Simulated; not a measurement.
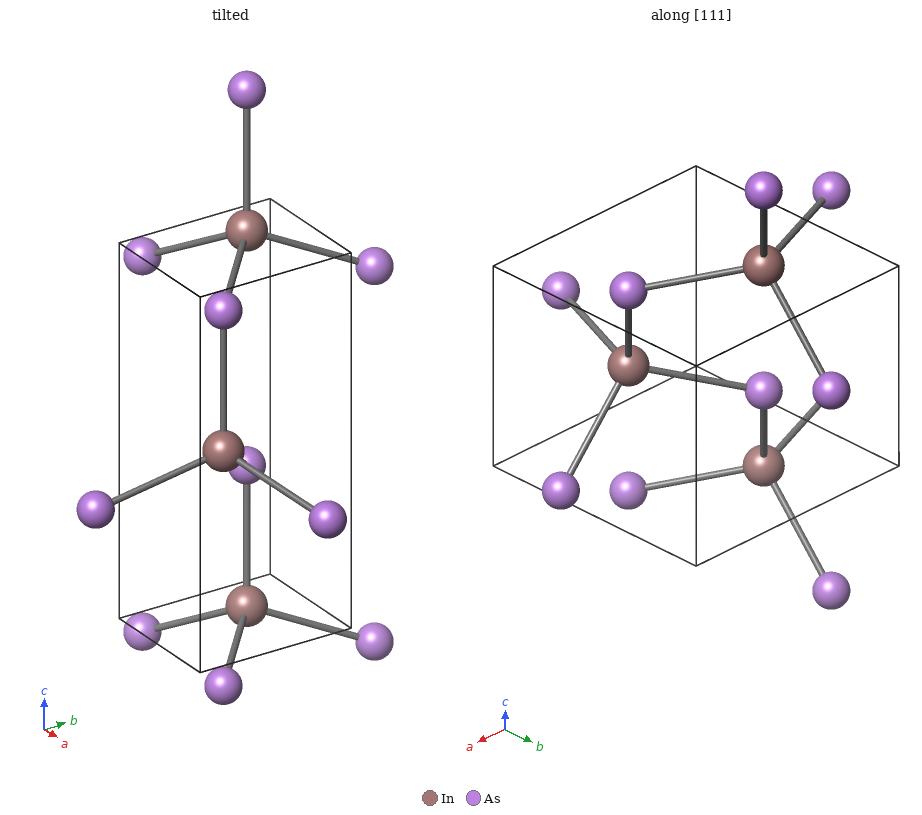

Crystal structure, ball-and-stick style, seen slightly off an axis and along [111]. The conventional unit cell is outlined; an atom on or near a face, edge or corner is repeated at each equivalent position. Some neighbours outside the box are added. Cell: a = 4.310 Å, b = 4.310 Å, c = 7.087 Å, α = 90.00°, β = 90.00°, γ = 120.00°.

What structure is drawn here?

- The compound is InAs.
- The lattice is primitive hexagonal and the space group P6_3mc (No. 186).
- The structure is of the kind named wurtzite.
- With Z = 2, the cell contains 2 In, 2 As.
- Each In atom has four As in a tetrahedral arrangement at about 2.6 Å around it. Each As atom has four In in a tetrahedral arrangement at about 2.6 Å around it.
- The bonds build a three-dimensional framework.

The model was built from a structure listed in the Materials Project, with elements exchanged, so it need not be a known form of the compound. Earlier steps of the study may have refined or changed the cell and positions. The program was used for an electronic-structure calculation on it.

Run time: the run behind this (4 atoms in its input, 2 SCF iterations) took 40 s (wall time) on one thread of Intel Xeon Platinum 8488C (Sapphire Rapids), with a peak memory of 0.74 GiB. The host was shared, so the time is rough. The program was a development build.
